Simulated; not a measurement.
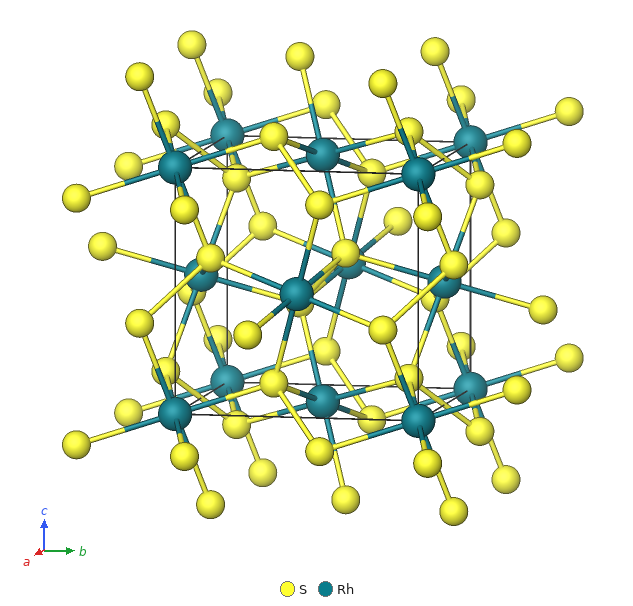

The figure gives a ball-and-stick picture of the atoms, viewed slightly off an axis. Lines trace the edges of the simulation cell. Outside the box, the atoms bonded to those within are drawn.

```yaml
crystal:
  lattice:
    - [5.63639, 0.00000, 0.00000]
    - [0.00000, 5.63639, 0.00000]
    - [0.00000, 0.00000, 5.63639]
  atoms:
    - { symbol: S, position: [0.38000, 0.38000, 0.38000] }
    - { symbol: S, position: [0.12000, 0.62000, 0.88000] }
    - { symbol: S, position: [0.88000, 0.12000, 0.62000] }
    - { symbol: S, position: [0.62000, 0.88000, 0.12000] }
    - { symbol: S, position: [0.62000, 0.62000, 0.62000] }
    - { symbol: S, position: [0.88000, 0.38000, 0.12000] }
    - { symbol: S, position: [0.12000, 0.88000, 0.38000] }
    - { symbol: S, position: [0.38000, 0.12000, 0.88000] }
    - { symbol: Rh, position: [0.00000, 0.00000, 0.00000] }
    - { symbol: Rh, position: [0.50000, 0.00000, 0.50000] }
    - { symbol: Rh, position: [0.50000, 0.50000, 0.00000] }
    - { symbol: Rh, position: [0.00000, 0.50000, 0.50000] }
```

The numbers come from DFT, PAW plane waves, r2SCAN, using plane-wave cutoff 500 eV, k-point mesh 6×6×6, Fermi-Dirac smearing of 0.1 eV, no spin polarisation.

What does a Bader analysis give?

Rh +0.53 e; S -0.26 e.

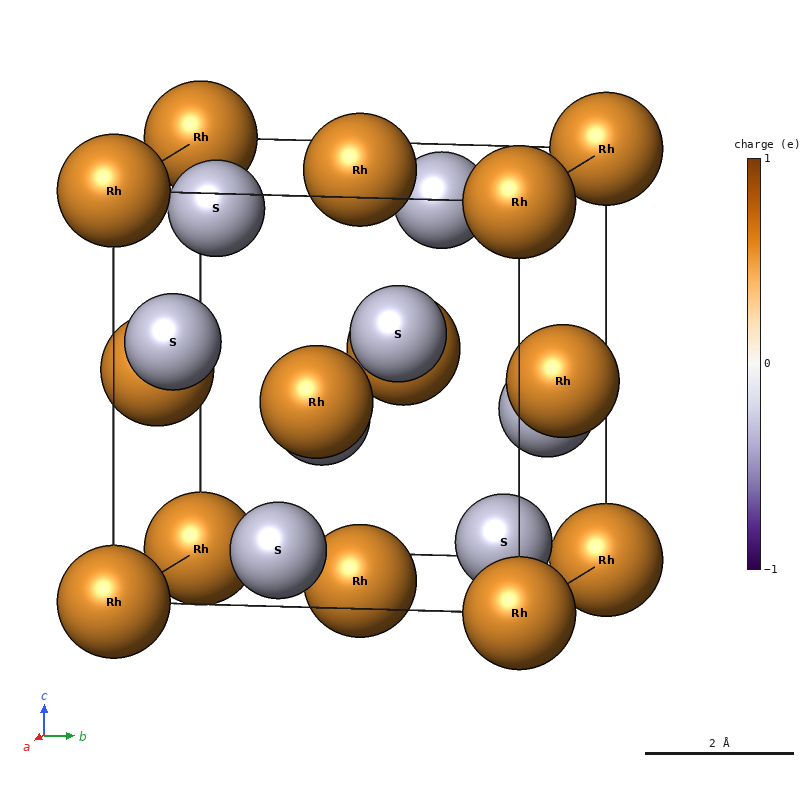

The atoms coloured by those charges.

Provenance: a structure as deposited in the Crystallography Open Database, scaled to 102.8 % of the listed volume; not relaxed. An electronic-structure calculation with the program was run on it.

At this level of theory the cell isn't at rest (compressed, at 7 GPa), so its distances can differ from those at equilibrium, the more so the softer the solid.

Cost: the run behind this (12 atoms in its input) took 3.6 min on one thread (processor not recorded). The program was a development build.
